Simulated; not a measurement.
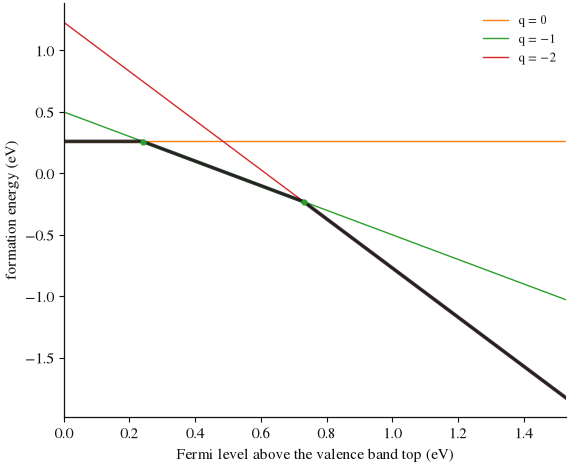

The picture above shows the formation energy of each charge state against the Fermi level for substitution (removed Sn, added Sr) in SnS₂. The thick line follows the lowest charge state; the axis spans the host's computed gap.

Cell as given: a = 3.703 Å, b = 3.703 Å, c = 6.828 Å, α = 90.00°, β = 90.00°, γ = 120.00°; 3 atoms.

Computed with an electronic-structure code: charge states of a point defect in a periodic supercell, each relaxed, energies over the elements' standard states with the Fermi level at the host's valence band top, point-charge and potential alignment terms added, no band filling term, levels over that top; plane waves with PAW datasets; energies extrapolated to zero smearing. Level: PBE, allowed.

- host atoms in supercell: 48
- wave cutoff: 420 eV
- k mesh: 2×2×2
- occupations: Gaussian
- smearing width: 0.01 eV
- k shift: (0.5, 0.5, 0.5) (mesh steps)
- start displacement: 0 Å
- defect kind: substitution
- removed element: Sn
- added element: Sr
- defect place: (0, 0, 0) (fraction of the host cell vector)
- host gap: 1.53 eV
- static dielectric xx yy zz: (16.68, 16.68, 3.66)

Where do the charge transition levels lie?

Answer. The stable charge changes at 0.24 eV (0/−1) and 0.73 eV (−1/−2) above the valence band top.

Which charge is stable in p-type, intrinsic and n-type conditions?

Answer. Of the charges run, the lowest is 0 at the valence band top, −2 at mid-gap and −2 at the conduction band bottom, 1.53 eV higher.

Note: charged cell in a neutralising background; coarse k mesh; fractional moment from partly filled bands; narrow smearing for a metal; potential alignment in doubt; small supercell; symmetry that the supercell leaves at the site kept.

The computed values:

| charge | formation energy with the Fermi level at the valence band top (eV) |
| --- | --- |
| 0 | 0.26 |
| −1 | 0.50 |
| −2 | 1.23 |

Wall time of the runs with 48 atoms in the input: PBE single point, 53 s; PBE relaxation (3 runs), 3.5 to 6.4 min each. They ran on 4 threads of Arm Neoverse V1. Launch command: `dft run input.yaml --threads 4 --pin off --max-ram 6144MiB --backend cpu --events-out ev --progress --plain --runs-dir out`. The times give a sense of scale, and aren't a controlled comparison. The machines were shared with other jobs. The program was a development build.
